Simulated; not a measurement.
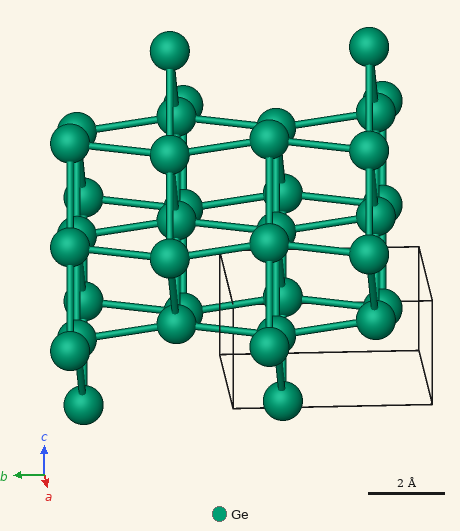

This is a symmetric starting cell of Ge. The picture is a ball-and-stick view of the conventional cell (2 times the calculation's cell), repeated 1 × 2 × 3 with one cell outlined, seen from a free direction. Lengths and directions refer to the drawn axes.

Computed with DFT PBEsol, scalar-relativistic, plane waves, PAW. Set-up: plane-wave cutoff 420 eV; k-point mesh 16 × 16 × 16; occupations gaussian; smearing width 0.1 eV; no spin polarisation.

The variant: The cell is strained by +6.4 % along b, +0.1 % along a, −5.2 % along c (volume +1.0 %) and atoms are displaced by 0.09 Å relative to the cell. No relaxation follows. The starting cell wasn't computed here and needn't be at equilibrium, so pressure and forces aren't due to the change alone.

Predict the response.

Answer. Among the bonded contacts that change: Ge–Ge 3.080 → 2.926 Å, Ge–Ge 2.874 → 2.724 Å, Ge–Ge 2.676 → 2.826 Å, Ge–Ge 2.715 → 2.773 Å. The space group stays Imma (No. 74). The pressure is −2.1 GPa (not all of it need come from the change, since the unchanged cell can be under pressure at this level too). The principal stresses (compression positive) are 3.1 GPa along c, 0.5 GPa along a, −9.8 GPa along b. The forces stay under 0.01 eV/Å.

Drawn alike, the variant:

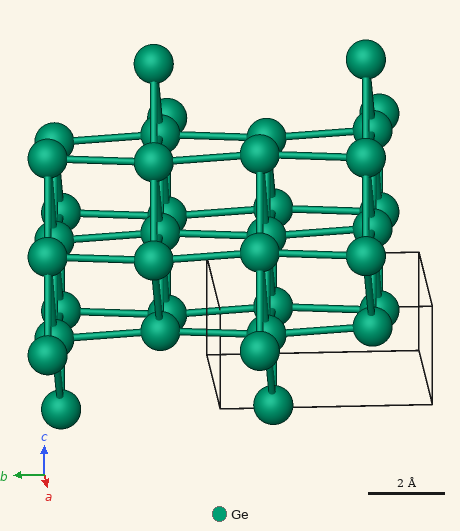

The PBEsol single point behind this (2 atoms in its input) took 10 s of wall time on one thread (processor not recorded). The program was a development build.
